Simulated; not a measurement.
The structure in question:

```yaml
crystal:
  lattice:
    - [3.43220, 0.00000, 0.00000]
    - [0.00000, 9.19030, 0.00000]
    - [0.00000, 0.00000, 3.28064]
  atoms:
    - { symbol: Nb, position: [0.00000, 0.14765, 0.25000] }
    - { symbol: Nb, position: [0.50000, 0.35235, 0.75000] }
    - { symbol: B, position: [0.00000, 0.45359, 0.25000] }
    - { symbol: B, position: [0.50000, 0.04641, 0.75000] }
    - { symbol: Nb, position: [0.50000, 0.64765, 0.25000] }
    - { symbol: Nb, position: [0.00000, 0.85235, 0.75000] }
    - { symbol: B, position: [0.50000, 0.95359, 0.25000] }
    - { symbol: B, position: [0.00000, 0.54641, 0.75000] }
```

### What does this file describe?

The structure is one of NbB. The symmetry is that of Cmcm (No. 63), on a base-centred orthorhombic lattice. One cell contains 4 Nb, 4 B, 8 atoms in all. Nb is linked to seven B at 2.48 to 2.81 Å. Each B is bonded to seven Nb and two B (2.48 to 2.81 Å to Nb, 1.85 Å to B). Some metal-metal contacts may not be counted. The bonds build a three-dimensional framework.

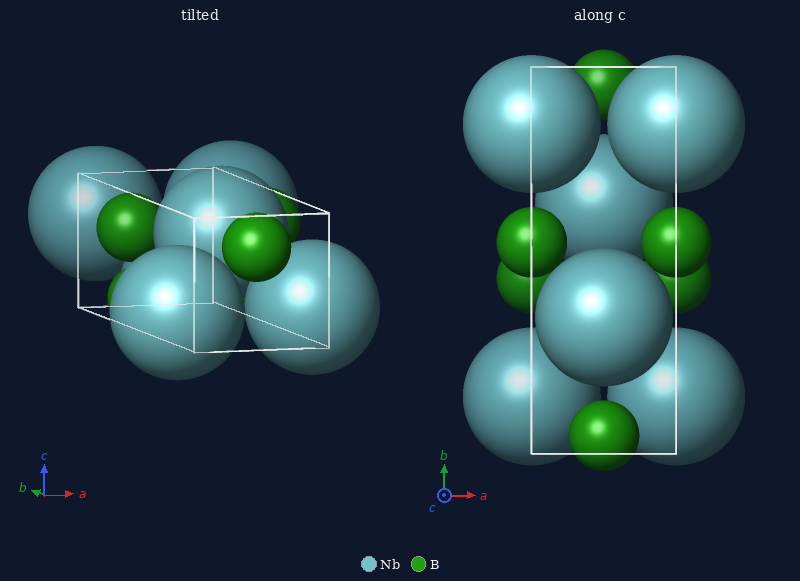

A space-filling rendering, viewed slightly off an axis and along the c axis. Atoms at the boundary of the conventional unit cell (the box) are drawn once for each face, edge or corner they touch.

The model was built from a structure as deposited in the Crystallography Open Database. The cell was then strained or its atoms displaced on purpose. The program was used for an electronic-structure calculation on it.

At this level of theory the cell isn't at rest (stretched, at -28 GPa and forces up to 0.8 eV/Å), so its distances can differ from those at equilibrium, the more so the softer the solid.

The PBEsol single point behind this (4 atoms in its input) took 25 s of wall time on one thread (processor not recorded). Launch command: `dft run input.yaml --threads 1 --pin off --max-ram 1331MiB --backend cpu --events-out ev --progress --plain --runs-dir out`. The program was a development build.
